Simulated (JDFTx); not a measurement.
## Energy of Bi along an even scaling of the cell

System: Bi (P2/m, 2 atoms in the cell).
Method: Kohn-Sham DFT of a periodic cell, PBEsol, PseudoDojo-SR-PBEsol-0.4.1-standard, no spin polarisation (JDFTx 1.7.0 (patched build)).

The 7 runs differ only in the geometry, by an even scaling of the cell at fixed fractional positions. The structure derives from a Materials Project entry.

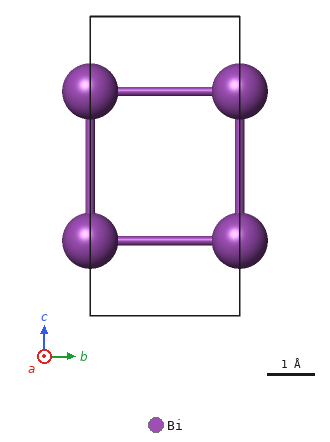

Figure 1. The structure of run 4 (ball-and-stick view of the cell of the calculation, along the a axis; atoms are numbered from 1 in the order of the input). An atom can appear more than once, as a periodic image.

**Input of run 4**
```
lattice \
    6.1196441934     0.0000000000    -0.1520376873 \
    0.0000000000     6.0880235460     0.0000000000 \
    0.0000000000     0.0000000000    12.1771849872
coords-type Lattice
ion Bi     0.5442472500     0.0000000000     0.7495778900 1
ion Bi     0.4557527500     0.0000000000     0.2504221100 1

ion-species pseudo/Bi.upf
elec-cutoff 33 264
elec-ex-corr gga-PBEsol
kpoint-folding 8 8 4
elec-smearing Fermi 0.0018374661
elec-n-bands 22
electronic-SCF nIterations 100 energyDiffThreshold 1e-09
electronic-minimize nIterations 30 energyDiffThreshold 1e-7
forces-output-coords Cartesian

dump-name run.$VAR
dump End Ecomponents EigStats BandEigs Kpoints Forces Stress
```

Command:
```bash
jdftx -c 1 -i Bi.in -o Bi.out
```

Run 3 differs from it as follows:
```diff
-    6.1196441934     0.0000000000    -0.1520376873 \
-    0.0000000000     6.0880235460     0.0000000000 \
-    0.0000000000     0.0000000000    12.1771849872
+    6.0785715184     0.0000000000    -0.1510172694 \
+    0.0000000000     6.0471630965     0.0000000000 \
+    0.0000000000     0.0000000000    12.0954564509
```

**Results, with one run withheld**

```csv
run,volume per atom (Å³),"free energy per atom, from the lowest run given (meV)",pressure (GPa)
1,31.597,17.17,3.29
2,32.270,6.14,1.90
3,32.942,?,?
4,33.614,0.00,−0.44
5,34.286,3.75,−1.42
6,34.959,11.40,−2.30
7,35.631,22.53,−3.08
```

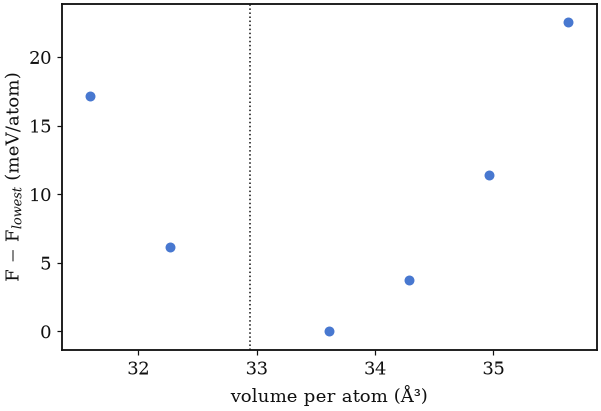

Figure 2. Free energy per atom of the runs given; the dotted line marks run 3.

What should run 3 give?

A cubic polynomial in V^(−2/3) (the Birch–Murnaghan form), fitted to the 6 runs given, misses them by under 0.01 meV per atom. With x = V^(−2/3) − 0.09589 Å⁻², it reads F = 0.17565 − 1611.1 x + 1.3473e+06 x² + 4.687e+06 x³ (meV per atom). At run 3 it gives 0.62 meV per atom, and the run itself gives 0.61. The slope of the fit gives a pressure −dF/dV of 0.71 GPa there, and the run prints 0.66 GPa. The fit has its minimum at 33.366 Å³ per atom, where V d²F/dV² gives 53.9 GPa. Cell shape and fractional positions are held, so this is the stiffness under even scaling; the relaxed bulk modulus wasn't computed.

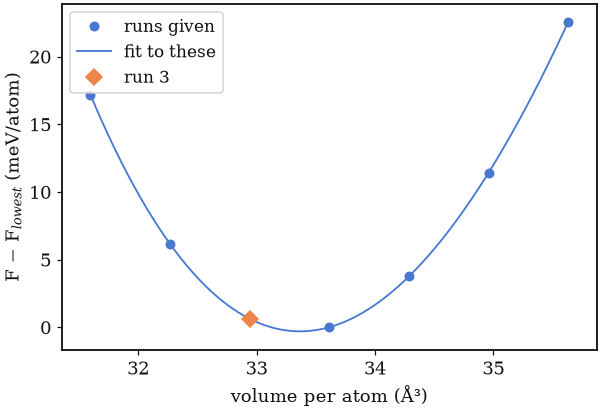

Figure 3. The fit and the withheld run.

**Some lines of the output (run 3)**
```
[...]
unit cell volume = 444.606
     Etot =     -142.7252796352773316
        F =     -142.7257973577651171
	HOMO-LUMO gap: +0.000451
	Optical gap  : +0.002503 at state 29 ( [ +0.125000 +0.375000 +0.500000 ] spin 0 )
```

Notes: Spin–orbit coupling is left out, which matters for Bi.

Time and hardware: 7 timed runs behind this (PBEsol equation of state; inputs of 2 atoms) took 77 s to 2.1 min of wall time each (median 78 s), on one thread of Intel Xeon 6975P-C (Granite Rapids). The hosts were shared, so the times are rough.
